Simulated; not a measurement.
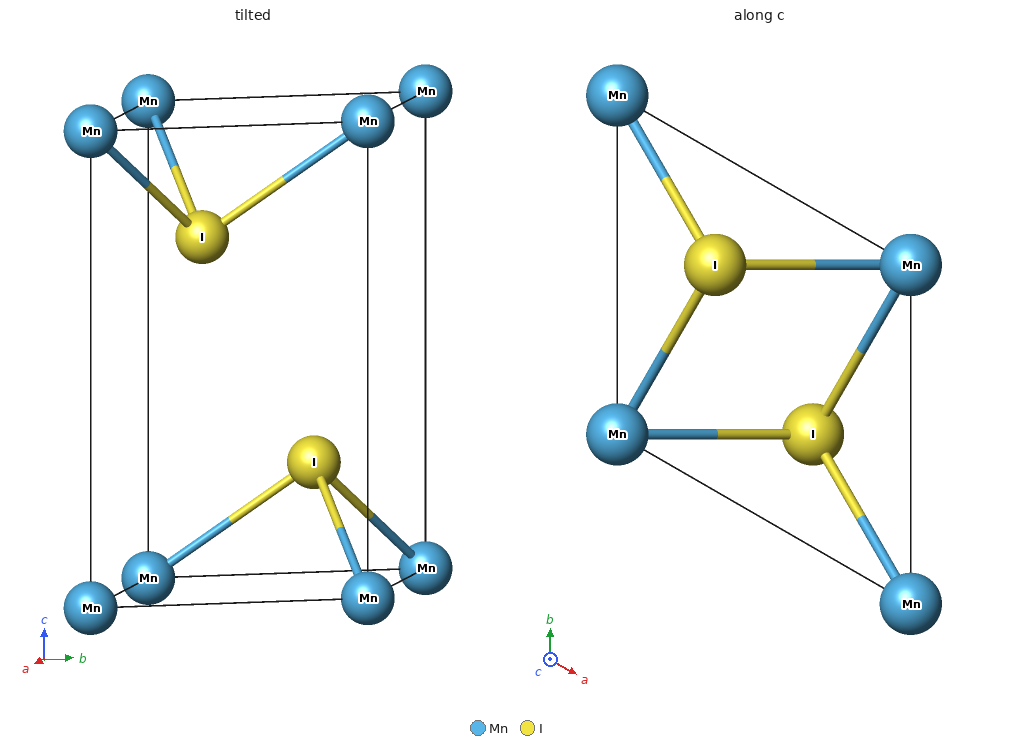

An orthographic ball-and-stick view of the structure, slightly off an axis and along the c axis. The wireframe shows the conventional unit cell.

MnI2, cadmium iodide (CdI₂, 1T) type, space group P-3m1 (No. 164), a = 4.160 Å, b = 4.160 Å, c = 6.820 Å, α = 90.00°, β = 90.00°, γ = 120.00°. Origin of the cell: a structure as deposited in the Crystallography Open Database. Earlier steps of the study, as a rule a relaxation of our own, may have changed the cell and positions, so they can lie some per cent off the listed ones. It was run through an electronic-structure code as a DFT input.

This one geometry was computed with an electronic-structure code (DFT, plane waves, PAW) at three levels of theory: PBE, LDA and PBE+U (U_eff = 3.90 eV on Mn d).

Question: Which level gives the highest pressure at this volume, and what does that say about its equilibrium volume?

Answer: Highest: PBE+U (U_eff = 3.90 eV on Mn d) (0.9 GPa), which points to the largest equilibrium volume. Lowest, with the smallest volume: LDA (-4.0 GPa). Levels within 0.5 GPa of each other can't be told apart.

Question: How does the band gap change with the level of theory?

Answer: LDA: a gap of 0.88 eV on the k-mesh; PBE: a gap of 1.16 eV on the k-mesh; PBE+U (U_eff = 3.90 eV on Mn d): a gap of 2.69 eV on the k-mesh.

Question: Collect the results in a table.

Answer:
| level | cutoff (eV) | k-mesh of the run's cell | gap (eV) | pressure (GPa) | absolute moment (μB/atom) |
| --- | --- | --- | --- | --- | --- |
| PBE | 420 | 10×10×6 | 1.16 | -0.5 | 1.67 |
| LDA | 420 | 10×10×6 | 0.88 | -4.0 | 1.67 |
| PBE+U (U_eff = 3.90 eV on Mn d) | 420 | 6×6×4 | 2.69 | 0.9 | 1.67 |

Gaps are taken on the k-mesh or band path of each run.

Wall times with 3 atoms in the input: PBE+U single point, 3.1 s on 4 threads of Arm Neoverse V1; PBE single point, 9 s on 4 threads of Arm Neoverse V2; LDA single point, 14 s on 4 threads of Intel Xeon Platinum 8375C (Ice Lake). Launch command: `dft run input.yaml --threads 4 --pin off --max-ram 9216MiB --backend cpu --events-out ev --progress --plain --runs-dir out`. The times give a sense of scale, and aren't a controlled comparison. The hosts were shared, so the times are rough. The program was a development build.
